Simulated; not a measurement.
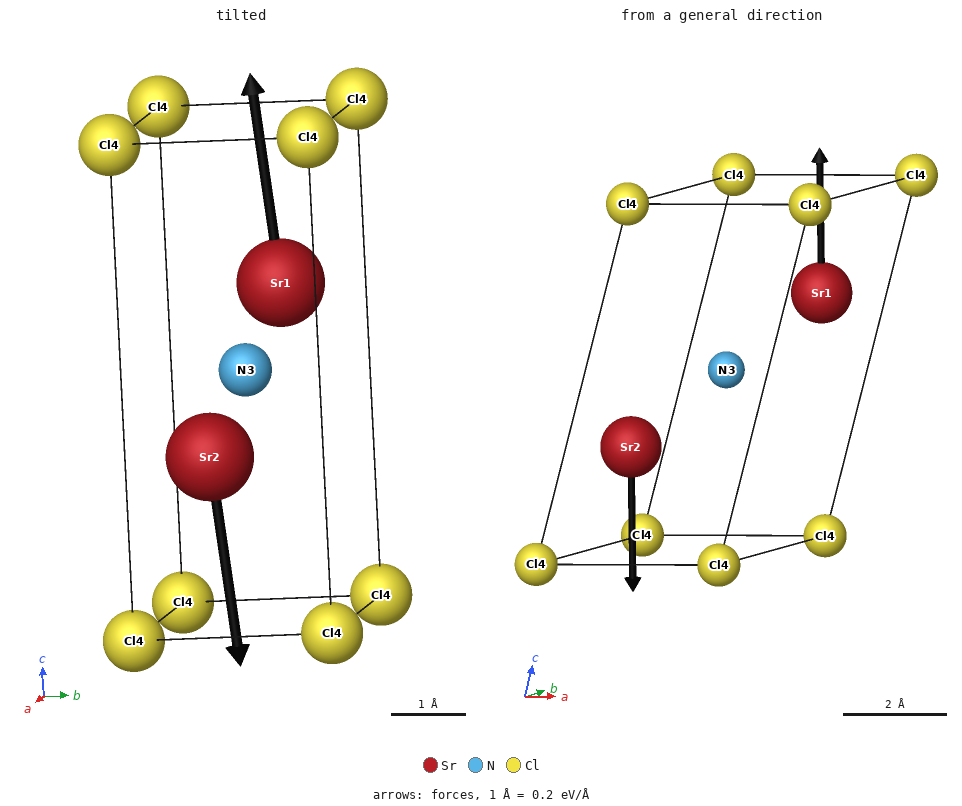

The image is a spheres-only drawing of a crystal, viewed slightly off an axis and from a general direction. The lines enclose the cell (the run's own, in a reduced setting); boundary atoms appear with their images. The arrows are the computed forces on the atoms.

System: Sr₂NCl. Computed with DFT PBE, scalar-relativistic, plane waves, PAW. Settings: a 420 eV plane-wave basis, k-points about 0.23 Å⁻¹ apart, Gaussian smearing of 0.05 eV, no spin polarisation.

Judging by the arrows, is the geometry relaxed?

Answer. No. The atoms still feel forces of up to about 0.47 eV/Å, far above a usual threshold of 0.01 to 0.03 eV/Å.

Identify the atom with the maximum force.

Answer. Sr1 and Sr2, about 0.47 eV/Å.

Origin of the cell: a structure as deposited in the Crystallography Open Database. The cell was then strained or its atoms displaced on purpose. A calculation with the program used it as input.

The PBE single point behind this (4 atoms in its input) took 4.9 s (wall time) on one thread (processor not recorded). The program was a development build.
